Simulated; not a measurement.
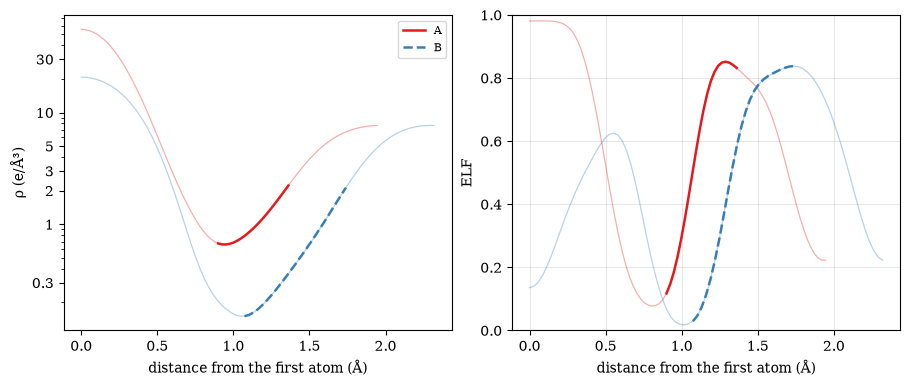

Figure. NaCoO₂. Valence electron density and electron localisation function along straight lines between neighbouring atoms. Thin, pale parts lie inside the atomic spheres.

Space group R-3m; a cell that goes back to a database of computed crystals (as listed there, or changed since), not necessarily the ambient phase; the program warned that a starting moment wasn't kept; spin-polarised, but the moments vanished.

The calculation used an electronic-structure code, Kohn-Sham DFT of a periodic cell, PBE with D4, built-in PAW.

In a PAW calculation such maps are meaningful between the atoms, not at the nuclei.

```xyz
12
Lattice="2.9113 0.0000 0.0000 -1.4556 2.5212 0.0000 0.0000 0.0000 15.4605" Properties=species:S:1:pos:R:3 pbc="T T T"
Co    0.0000    1.6808    2.5768
Co    0.0000    0.0000    7.7303
Co    1.4556    0.8404   12.8837
Na    0.0000    0.0000    0.0000
Na    1.4556    0.8404    5.1535
Na    0.0000    1.6808   10.3071
O     1.4556    0.8404    1.5986
O     0.0000    1.6808    6.7521
O     0.0000    0.0000   11.9057
O     0.0000    0.0000    3.5548
O     1.4556    0.8404    8.7085
O     0.0000    1.6808   13.8619
```

### Which curve belongs to which contact (Co–O and Na–O)? The first atom named is at distance zero.

Curve A: Co–O (1.94 Å): ρ at the midpoint is about 0.67 e/Å³; the ELF peaks at about 0.85 in the valence shell of O, 0.7 Å from its nucleus, and is about 0.25 at the midpoint: no shared electron pair shows on this line. Curve B: Na–O (2.32 Å): ρ at the midpoint is about 0.17 e/Å³; the ELF is about 0.10 at the midpoint (an ionic contact with no shared pair).

Run time: the PBE+D4 cell relaxation behind this (4 atoms in its input) took 32 s (wall time) on 2 threads of Intel Xeon 6975P-C (Granite Rapids), with a peak memory of 0.57 GiB. The command was `dft run input.yaml --threads 2 --pin off --max-ram 5632MiB --backend cpu --events-out ev --progress --plain --runs-dir out`. The host was shared, so the time is rough. The program was a development build.
